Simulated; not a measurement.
```
CELL_PARAMETERS angstrom
1.57072 -2.72056 0.00000
1.57072 2.72056 0.00000
0.00000 0.00000 14.57882
ATOMIC_POSITIONS crystal
Mo 0.66667 0.33333 0.78430
Mo 0.33333 0.66667 0.21570
S 0.66667 0.33333 0.10876
S 0.33333 0.66667 0.67735
S 0.66667 0.33333 0.32265
S 0.33333 0.66667 0.89124
```

Space group P-3m1; computed without spin polarisation.

Theory: DFT PBEsol, scalar-relativistic, plane waves, PAW.

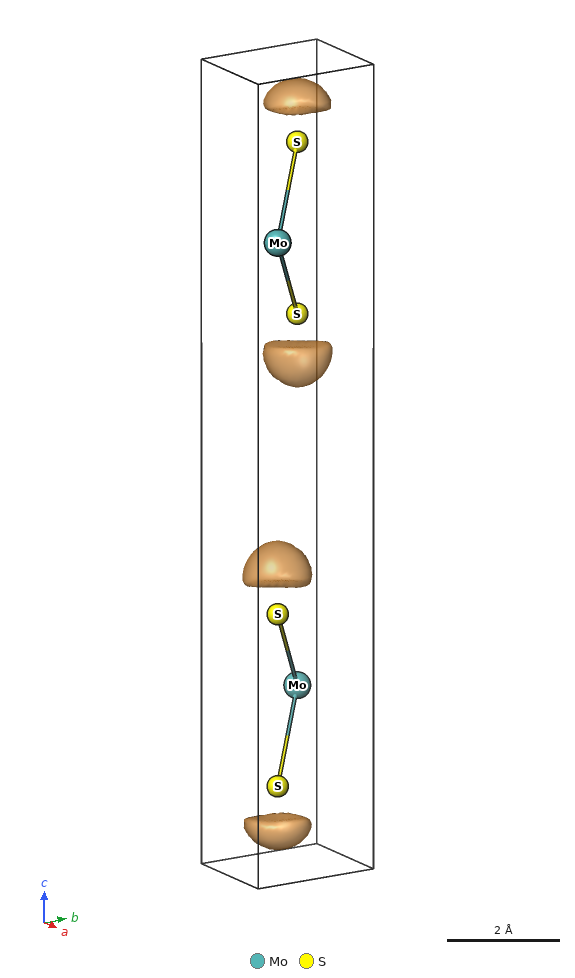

MoS2. Isosurface of the ELF at 0.9 (orange), seen slightly off an axis. Only the valence region is drawn (cores and ρ < 0.01 e/Å³ removed). Sticks mark near contacts.

**What do the ELF domains correspond to?**

The ELF exceeds this value in four lobes on S, pointing away from the bonds (lone pairs), counted in one cell of 6 atoms. Any copies at cell faces, edges or corners count once.

Values along some short contacts:
Mo–S (2.39 Å): the ELF peaks at about 0.85 in the valence shell of S, 0.8 Å from its nucleus, and is about 0.45 at the midpoint.

**Metal or insulator at this level of theory?**

It is gapped, with a Kohn–Sham gap of 1.4 eV at the computed k-points (the band edges may lie off the mesh, which would make the gap smaller).

Timing: the PBEsol single point behind this (6 atoms in its input) took 3.9 s of wall time on 2 threads of Arm Neoverse V2, with a peak memory of 0.42 GiB. Command: `dft run input.yaml --threads 2 --pin off --max-ram 5120MiB --backend cpu --events-out ev --progress --plain --runs-dir out`. The host was shared with other jobs. The program was a development build.
